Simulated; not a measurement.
Start from this file.

```cif
data_structure
_symmetry_space_group_name_H-M 'P 1'
_symmetry_Int_Tables_number 1
_cell_length_a 3.9696
_cell_length_b 3.9696
_cell_length_c 3.9696
_cell_angle_alpha 90.000
_cell_angle_beta 90.000
_cell_angle_gamma 90.000
_cell_volume 62.55
loop_
_atom_site_label
_atom_site_type_symbol
_atom_site_fract_x
_atom_site_fract_y
_atom_site_fract_z
_atom_site_occupancy
Na1 Na 0.50000 0.50000 0.50000 1
W1 W 0.00000 0.00000 0.00000 1
O1 O 0.50000 0.00000 0.00000 1
O2 O 0.00000 0.50000 0.00000 1
O3 O 0.00000 0.00000 0.50000 1
```

### What would you see if this were drawn?

Chemical formula NaWO3. Space group Pm-3m (No. 221), lattice primitive cubic. The prototype is cubic perovskite. Counting shared atoms by their share gives 1 Na, 1 W, 3 O, or 5 atoms. The polyhedra are WO6 octahedra; they share corners. Na bonds to twelve O in a cuboctahedral arrangement at 2.81 Å. The W atoms are each bonded to six O in an octahedral arrangement at 1.98 Å. O is surrounded by four Na and two W in a distorted octahedral arrangement (2.81 Å to Na, 1.98 Å to W). The bonds build a three-dimensional framework.

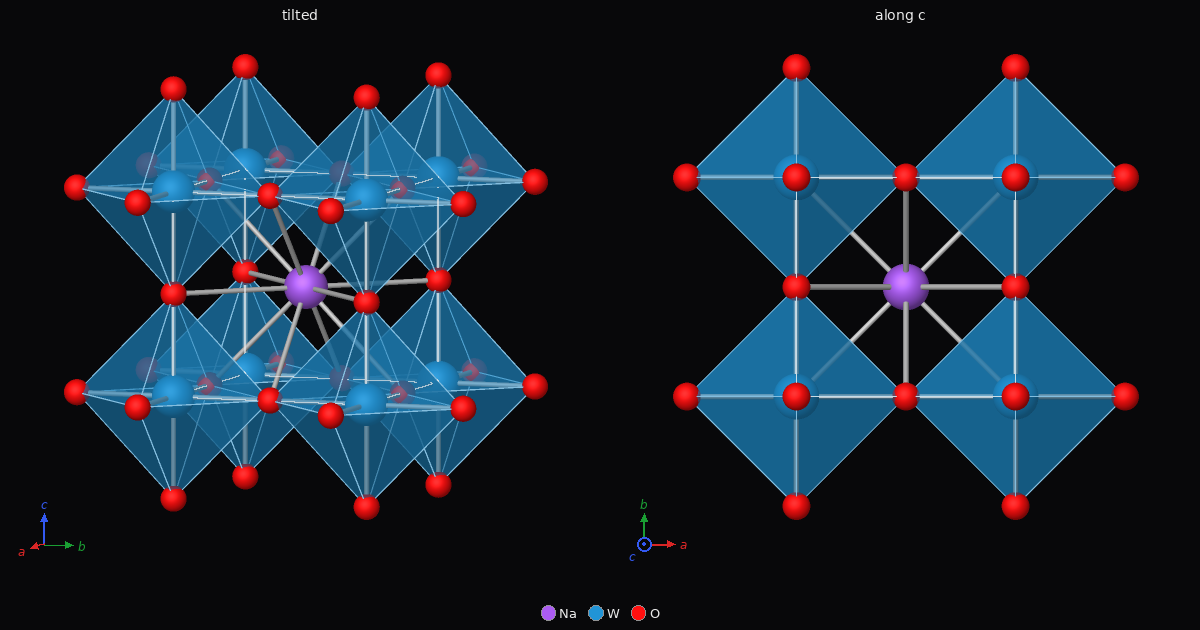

Polyhedral drawing of the structure, looking slightly off an axis and along the c axis. The outline marks the conventional unit cell. Some atoms of the next cells are drawn as well. Colours: sodium purple, tungsten blue, oxygen red.

Starting structure: a structure listed in the Materials Project. Earlier steps of the study may have refined or changed the cell and positions. It was set up as input for a calculation with the program.

The r2SCAN single point behind this (5 atoms in its input) lasted 0.38 s of wall time on one thread (processor not recorded). Launch command: `dft run input.yaml --threads 1 --pin off --max-ram 1331MiB --backend cpu --events-out ev --progress --plain --runs-dir out`. The program was a development build.
